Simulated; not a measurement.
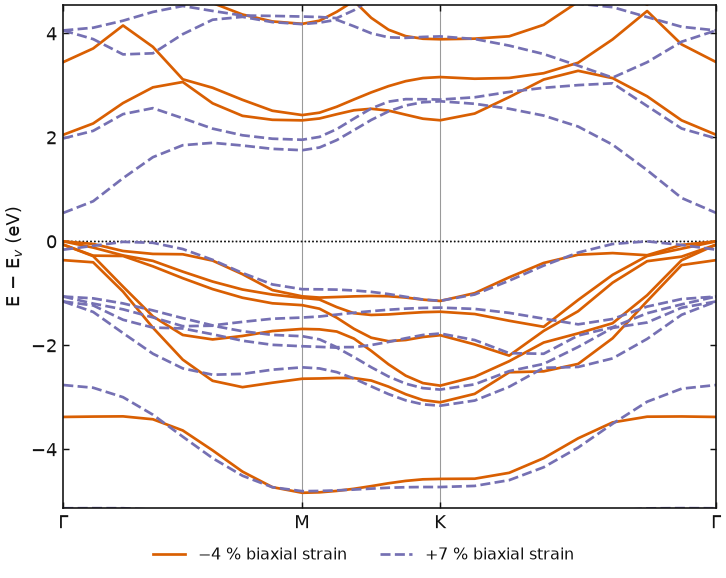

Band structures of InSe (slab), 4 atoms in the cell, in two conditions, on a common k axis. Each is counted from its own valence-band top. Method: DFT PBE+D3(BJ), scalar-relativistic, plane waves, PAW, no spin polarisation.

Question: What does the change do to the gap?

Answer: With −4 % biaxial strain the gap along the path is 2.05 eV, direct; with +7 % biaxial strain the gap along the path is 0.55 eV, indirect. The change is −1.50 eV from the first to the second.

Of two timed runs behind this (PBE+D3(BJ) relaxation), the shorter took 57 s of wall time and the longer 68 s, on 2 threads of Intel Xeon 6975P-C (Granite Rapids). Shared hosts; development build.
